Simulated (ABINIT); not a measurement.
**DyN: optical-spectrum calculation (part 1 of 2)**

System: DyN (Fm-3m, 2 atoms in the cell).
Method: Kohn-Sham DFT of a periodic cell, LDA, HGH LDA semicore, spin-polarised (ABINIT 10.8.3).

The structure derives from an entry of the Crystallography Open Database. The run did not end well.

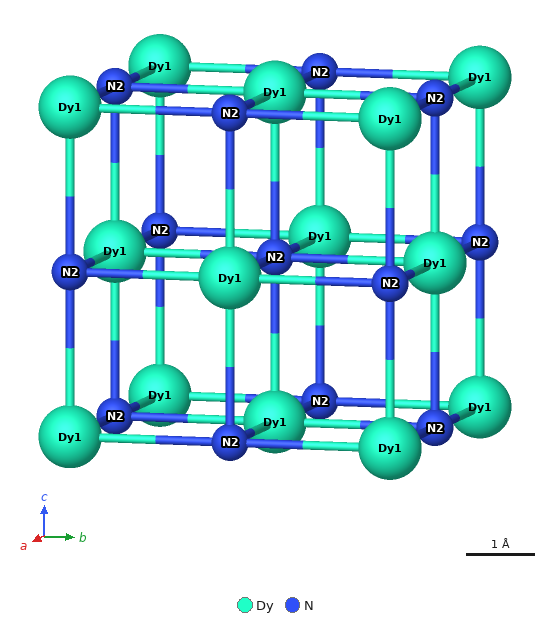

The input geometry (ball-and-stick view of the cell 4 times as large as that of the calculation, set on its symmetry axes, seen slightly off an axis; atoms are numbered from 1 in the order of the input). An atom can appear more than once, as a periodic image.

## The input
```
# Datasets
ndtset 3

# Pseudopotentials
pp_dirpath "./"
pseudos "Dy_sc.hgh, N.hgh"

# Structure
acell 3.4683587617 3.4683587617 3.4683587617 Angstrom
rprim
     0.0000000000     0.7071067812     0.7071067812
     0.7071067812     0.0000000000     0.7071067812
     0.7071067812     0.7071067812     0.0000000000
ntypat 2
znucl 66 7
natom 2
typat 1 2
xred
            0.0            0.0            0.0
            1/2            1/2            1/2

# Plane-wave basis
ecut 70.0

# k points
ngkpt 6 6 6
nshiftk 4
shiftk
     0.5000000000     0.5000000000     0.5000000000
     0.5000000000     0.0000000000     0.0000000000
     0.0000000000     0.5000000000     0.0000000000
     0.0000000000     0.0000000000     0.5000000000
istwfk *1

# Exchange and correlation
ixc 7

# Bands and occupations
occopt 3
tsmear 0.05 eV

# Spin
nsppol 2
spinat
     0.0000000000     0.0000000000     5.0000000000
     0.0000000000     0.0000000000     0.0000000000

# SCF cycle
nstep 80

# Output
iomode 3
prteig 0
prtebands 0

# Dataset 1: ground state
nband1 21
tolvrs1 1.0e-12
prtden1 1
prtwf1 0
kptopt1 1

# Dataset 2: empty bands at fixed density
iscf2 -3
getden2 1
nband2 24
nbdbuf2 4
tolwfr2 1.0e-12
nstep2 120
prtden2 0
kptopt2 1

# Dataset 3: wave functions and velocity matrix elements in the full zone
optdriver3 8
wfk_task3 "wfk_optics_fullbz"
getwfk3 2
nband3 20
kptopt3 1
prtevk3 1
inclvkb3 2
```

Hardware: 1 thread of Intel Xeon (Granite Rapids), 32 GiB of memory available, shared host.

Run as:
```bash
abinit run.abi > log 2>&1
```

## Log
```
.Version 10.8.3 of ABINIT
 DATASET    1 : space group Fm -3 m (#225); Bravais cF (face-center cubic)
================================================================================
 Values of the parameters that define the memory need for DATASET  1.
     intxc =       0    ionmov =       0      iscf =       7    lmnmax =       6
     lnmax =       6     mgfft =      50  mpssoang =       4    mqgrid =    3001
     natom =       2  nloc_mem =       1    nspden =       2   nspinor =       1
    nsppol =       2      nsym =      48    n1xccc =       0    ntypat =       2
    occopt =       3   xclevel =       1
       mpw =        5621          nfft =      125000          nkpt =          28
================================================================================
================================================================================

 DATASET    2 : space group Fm -3 m (#225); Bravais cF (face-center cubic)
================================================================================
 Values of the parameters that define the memory need for DATASET  2.
     intxc =       0    ionmov =       0      iscf =      -3    lmnmax =       6
     lnmax =       6     mgfft =      50  mpssoang =       4    mqgrid =    3001
     natom =       2  nloc_mem =       1    nspden =       2   nspinor =       1
    nsppol =       2      nsym =      48    n1xccc =       0    ntypat =       2
    occopt =       3   xclevel =       1
       mpw =        5621          nfft =      125000          nkpt =          28
================================================================================
================================================================================

 DATASET    3 : space group Fm -3 m (#225); Bravais cF (face-center cubic)
================================================================================
 Values of the parameters that define the memory need for DATASET  3.
     intxc =       0    ionmov =       0      iscf =       7    lmnmax =       6
     lnmax =       6     mgfft =      50  mpssoang =       4    mqgrid =    3001
     natom =       2  nloc_mem =       1    nspden =       2   nspinor =       1
    nsppol =       2      nsym =      48    n1xccc =       0    ntypat =       2
    occopt =       3   xclevel =       1
       mpw =        5621          nfft =      125000          nkpt =          28
================================================================================
================================================================================

--------------------------------------------------------------------------------
------------- Echo of variables that govern the present computation ------------
--------------------------------------------------------------------------------
 -outvars: echo values of preprocessed input variables --------
            acell      6.5542481660E+00  6.5542481660E+00  6.5542481660E+00 Bohr
              amu      1.62500000E+02  1.40067400E+01
             ecut      7.00000000E+01 Hartree
           getden1          0
           getden2          1
           getden3          0
           getwfk1          0
           getwfk2          0
           getwfk3          2
             iscf1          7
             iscf2         -3
             iscf3          7
              ixc           7
           jdtset        1    2    3
         kptrlatt        6   -6    6     -6    6    6     -6   -6    6
          kptrlen      5.56146399E+01
            natom           2
            nband1         21
            nband2         24
            nband3         20
           nbdbuf1          0
           nbdbuf2          4
           nbdbuf3          0
           ndtset           3
            ngfft          50      50      50
             nkpt          28
           nspden           2
           nsppol           2
            nstep1         80
            nstep2        120
            nstep3         80
             nsym          48
           ntypat           2
           occopt           3
        optdriver1          0
        optdriver2          0
        optdriver3          8
           prtden1          1
           prtden2          0
           prtden3          1
        prtebands           0
           prteig           0
           prtevk1          0
           prtevk2          0
           prtevk3          1
            prtwf1          0
            prtwf2          1
            prtwf3          1
            rprim      0.0000000000E+00  7.0710678120E-01  7.0710678120E-01
                       7.0710678120E-01  0.0000000000E+00  7.0710678120E-01
                       7.0710678120E-01  7.0710678120E-01  0.0000000000E+00
           shiftk      5.00000000E-01  5.00000000E-01  5.00000000E-01
          spgroup         225
           spinat      0.0000000000E+00  0.0000000000E+00  5.0000000000E+00
                       0.0000000000E+00  0.0000000000E+00  0.0000000000E+00
           tolvrs1     1.00000000E-12
           tolvrs2     0.00000000E+00
           tolvrs3     0.00000000E+00
           tolwfr1     0.00000000E+00
           tolwfr2     1.00000000E-12
           tolwfr3     0.00000000E+00
           tsmear      1.83746611E-03 Hartree
            typat      1  2
         wfk_task1          0
         wfk_task2          0
         wfk_task3          7
           xangst      0.0000000000E+00  0.0000000000E+00  0.0000000000E+00
                       2.4525000000E+00  2.4525000000E+00  2.4525000000E+00
            xcart      0.0000000000E+00  0.0000000000E+00  0.0000000000E+00
                       4.6345533239E+00  4.6345533239E+00  4.6345533239E+00
             xred      0.0000000000E+00  0.0000000000E+00  0.0000000000E+00
                       5.0000000000E-01  5.0000000000E-01  5.0000000000E-01
            znucl       66.00000    7.00000

================================================================================

 chkinp: Checking input parameters for consistency, jdtset=   1.

 chkinp: Checking input parameters for consistency, jdtset=   2.

 chkinp: Checking input parameters for consistency, jdtset=   3.

================================================================================
== DATASET  1 ==================================================================

--- !DatasetInfo
iteration_state: {dtset: 1, }
dimensions: {natom: 2, nkpt: 28, mband: 21, nsppol: 2, nspinor: 1, nspden: 2, mpw: 5621, }
cutoff_energies: {ecut:  70.0, pawecutdg:  -1.0, }
electrons: {nelect:   2.50000000E+01, charge:   0.00000000E+00, occopt:   3.00000000E+00, tsmear:   1.83746611E-03, }
meta: {optdriver: 0, ionmov: 0, optcell: 0, iscf: 7, paral_kgb: 0, }
...

 Exchange-correlation functional for the present dataset will be:
  LDA: Perdew-Wang 92 LSD fit to Ceperley-Alder data - ixc=7
  J.P.Perdew and Y.Wang, PRB 45, 13244 (1992)

 Real(R)+Recip(G) space primitive vectors, cartesian coordinates (Bohr,Bohr^-1):
 R(1)=  0.0000000  4.6345533  4.6345533  G(1)= -0.1078853  0.1078853  0.1078853
 R(2)=  4.6345533  0.0000000  4.6345533  G(2)=  0.1078853 -0.1078853  0.1078853
 R(3)=  4.6345533  4.6345533  0.0000000  G(3)=  0.1078853  0.1078853 -0.1078853
 Unit cell volume ucvol=  1.9909193E+02 bohr^3
 Angles (23,13,12)=  6.00000000E+01  6.00000000E+01  6.00000000E+01 degrees

 getcut: wavevector=  0.0000  0.0000  0.0000  ngfft=  50  50  50
         ecut(hartree)=     70.000   => boxcut(ratio)=   2.02631

--- Pseudopotential description ------------------------------------------------
- pspini: atom type   1  psp file is ./Dy_sc.hgh
  66.00000  20.00000     10605                znucl, zion, pspdat
    3    1    3    0      2001   0.00000      pspcod,pspxc,lmax,lloc,mmax,r2well

 pspatm : COMMENT -
  the projectors are not normalized,
  so that the KB energies are not consistent with
  definition in PRB44, 8503 (1991).
  However, this does not influence the results obtained hereafter.

- pspini: atom type   2  psp file is ./N.hgh
   7.00000   5.00000     10605                znucl, zion, pspdat
    3    1    1    0      2001   0.00000      pspcod,pspxc,lmax,lloc,mmax,r2well

 pspatm : COMMENT -
  the projectors are not normalized,
  so that the KB energies are not consistent with
  definition in PRB44, 8503 (1991).
  However, this does not influence the results obtained hereafter.

   1.56730778E+03                                ecore*ucvol(ha*bohr**3)
--------------------------------------------------------------------------------

================================================================================

--- !BeginCycle
iteration_state: {dtset: 1, }
solver: {iscf: 7, nstep: 80, nline: 4, wfoptalg: 0, }
tolerances: {tolvrs: 1.00E-12, }
...

     iter   Etot(hartree)      deltaE(h)  residm     vres2   difmagsph maxmagsph
 ETOT  1  -114.96344710198    -1.150E+02 8.381E+00 9.403E+05 2.062E+00 2.062E+00
 ETOT  2  -102.27562345099     1.269E+01 3.794E-01 1.326E+06 1.851E+00 2.110E-01
 ETOT  3  -136.89864018340    -3.462E+01 1.509E+00 1.378E+05 3.111E-01 5.221E-01
 ETOT  4  -145.89933534068    -9.001E+00 2.158E+00 9.997E+04 4.405E-01 8.162E-02
 ETOT  5  -150.87624120261    -4.977E+00 4.531E-01 1.040E+04 1.165E+00 1.246E+00
 ETOT  6  -149.09075432073     1.785E+00 2.925E-01 4.329E+04 1.220E+00 2.466E+00
 ETOT  7  -141.53042150830     7.560E+00 9.001E-01 1.824E+05 2.462E+00 6.839E-02
 ETOT  8  -151.14572196863    -9.615E+00 6.957E-01 9.849E+03 3.657E+00 3.661E+00
 ETOT  9  -144.93240619481     6.213E+00 3.121E-01 1.114E+05 3.186E+00 4.753E-01
 ETOT 10  -151.54945755341    -6.617E+00 8.186E-02 2.939E+03 3.598E+00 3.122E+00
[... 60 further cycles ...]
 ETOT 71  -151.56700379680    -5.596E-03 1.554E-04 3.226E+00 2.515E-01 8.524E-01
 ETOT 72  -151.59169115038    -2.469E-02 2.655E-05 2.036E+01 7.712E-01 1.624E+00
 ETOT 73  -151.56160147260     3.009E-02 8.044E-05 9.564E-01 1.111E+00 5.120E-01
 ETOT 74  -151.56161544777    -1.398E-05 6.753E-06 1.303E+00 2.019E-02 5.322E-01
 ETOT 75  -151.56234096038    -7.255E-04 1.175E-05 7.215E-01 1.764E-02 5.499E-01
 ETOT 76  -151.56163054849     7.104E-04 6.546E-06 1.009E+00 3.003E-02 5.198E-01
 ETOT 77  -151.56179139660    -1.608E-04 1.060E-06 8.056E-01 3.273E-03 5.190E-01
 ETOT 78  -151.56231468050    -5.233E-04 2.074E-06 8.101E-01 3.247E-02 5.515E-01
 ETOT 79  -151.56213404305     1.806E-04 1.158E-07 7.588E-01 1.410E-02 5.374E-01
 ETOT 80  -151.61211763659    -4.998E-02 9.293E-04 1.437E+02 2.062E+00 1.525E+00

 Cartesian components of stress tensor (hartree/bohr^3)
  sigma(1 1)=  1.89959835E-02  sigma(3 2)=  0.00000000E+00
  sigma(2 2)=  1.89959835E-02  sigma(3 1)=  0.00000000E+00
  sigma(3 3)=  1.89959835E-02  sigma(2 1)=  0.00000000E+00

 scprqt:  WARNING -
  nstep=   80 was not enough SCF cycles to converge;
  potential residual=  1.437E+02 exceeds tolvrs=  1.000E-12

--- !ResultsGS
iteration_state: {dtset: 1, }
comment   : Summary of ground state results
lattice_vectors:
- [  0.0000000,   4.6345533,   4.6345533, ]
- [  4.6345533,   0.0000000,   4.6345533, ]
- [  4.6345533,   4.6345533,   0.0000000, ]
lattice_lengths: [   6.55425,    6.55425,    6.55425, ]
lattice_angles: [ 60.000,  60.000,  60.000, ] # degrees, (23, 13, 12)
lattice_volume:   1.9909193E+02
convergence: {deltae: -4.998E-02, res2:  1.437E+02, residm:  9.293E-04, diffor: null, }
etotal    :  -1.51612118E+02
entropy   :   0.00000000E+00
fermie    :   2.36709789E-01
cartesian_stress_tensor: # hartree/bohr^3
- [  1.89959835E-02,   0.00000000E+00,   0.00000000E+00, ]
- [  0.00000000E+00,   1.89959835E-02,   0.00000000E+00, ]
- [  0.00000000E+00,   0.00000000E+00,   1.89959835E-02, ]
pressure_GPa:  -5.5888E+02
xred      :
- [  0.0000E+00,   0.0000E+00,   0.0000E+00, Dy]
- [  5.0000E-01,   5.0000E-01,   5.0000E-01,  N]
cartesian_forces: # hartree/bohr
- [ -0.00000000E+00,  -0.00000000E+00,  -0.00000000E+00, ]
- [ -0.00000000E+00,  -0.00000000E+00,  -0.00000000E+00, ]
force_length_stats: {min:   0.00000000E+00, max:   0.00000000E+00, mean:   0.00000000E+00, }
...

 Integrated electronic and magnetization densities in atomic spheres:
```

Timing: the ABINIT run behind this (2 atoms in its input) lasted 23 min of wall time on one thread of Intel Xeon 6975P-C (Granite Rapids). The machine was shared, so the time is rough.
